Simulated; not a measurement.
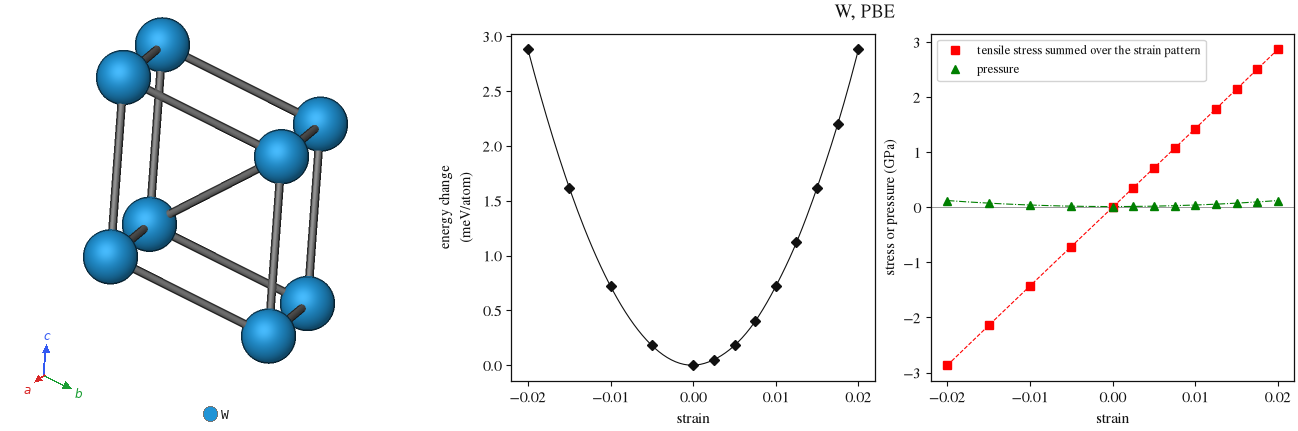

The figure shows the energy change, tensile stress summed over the strain pattern and pressure against strain for W, space group Im-3m (No. 229). The cell is drawn beside the plot.

Starting cell:
```yaml
crystal:
  lattice:
    - [-1.59178, 1.59178, 1.59178]
    - [1.59178, -1.59178, 1.59178]
    - [1.59178, 1.59178, -1.59178]
  atoms:
    - { symbol: W, position: [0.00000, 0.00000, 0.00000] }
```

Calculation: homogeneous strain of a crystal along one Voigt pattern with engineering shear, fractional coordinates fixed, by plane-wave density functional theory with PAW datasets, free energies less that of the undisturbed cell, pressure positive in compression; scalar-relativistic. Level: PBE, no spin polarisation.

wave cutoff 420 eV; k mesh 26×26×26; occupations Gaussian; smearing width 0.15 eV; k shift (0, 0, 0) (mesh steps); start relaxed; strain pattern (0, 0, 0, 1, 0, 0) (xx yy zz yz xz xy with engineering shear).

The points at strain −0.015, −0.005, 0.01 and 0.02 follow from computed ones by symmetry.

Where does the curve of the energy change have its lowest point?

The lowest computed point is at strain 0.0000 (0.00 meV/atom).

What does the tensile stress summed over the strain pattern do across the range?

It rises from −2.866 GPa at strain −0.0200 to 2.866 GPa at 0.0200, and changes sign near 0.0000.

The computed values:

```
 strain  energy change (meV/atom)  tensile stress summed over the strain pattern (GPa)  pressure (GPa)
-0.0200                      2.88                                               -2.866           0.122
-0.0150                      1.62                                               -2.145           0.075
-0.0100                      0.72                                               -1.427           0.041
-0.0050                      0.18                                               -0.712           0.020
 0.0000                      0.00                                                0.000           0.013
 0.0025                      0.05                                                0.356           0.015
 0.0050                      0.18                                                0.712           0.020
 0.0075                      0.40                                                1.069           0.029
 0.0100                      0.72                                                1.427           0.041
 0.0125                      1.12                                                1.785           0.056
 0.0150                      1.62                                                2.145           0.075
 0.0175                      2.20                                                2.505           0.097
 0.0200                      2.88                                                2.866           0.122
```

Run times: 9 of the runs behind this (PBE single point) took 3.3 to 26 s of wall time each (median 18 s), on 1 to 2 threads of AMD EPYC 7R43 (Zen 3) or Arm Neoverse V2. Launch command of the longest: `dft run input.yaml --threads 1 --pin off --max-ram 2560MiB --backend cpu --events-out ev --progress --plain --runs-dir out`. The hosts were shared, so the times are rough. The program was a development build.
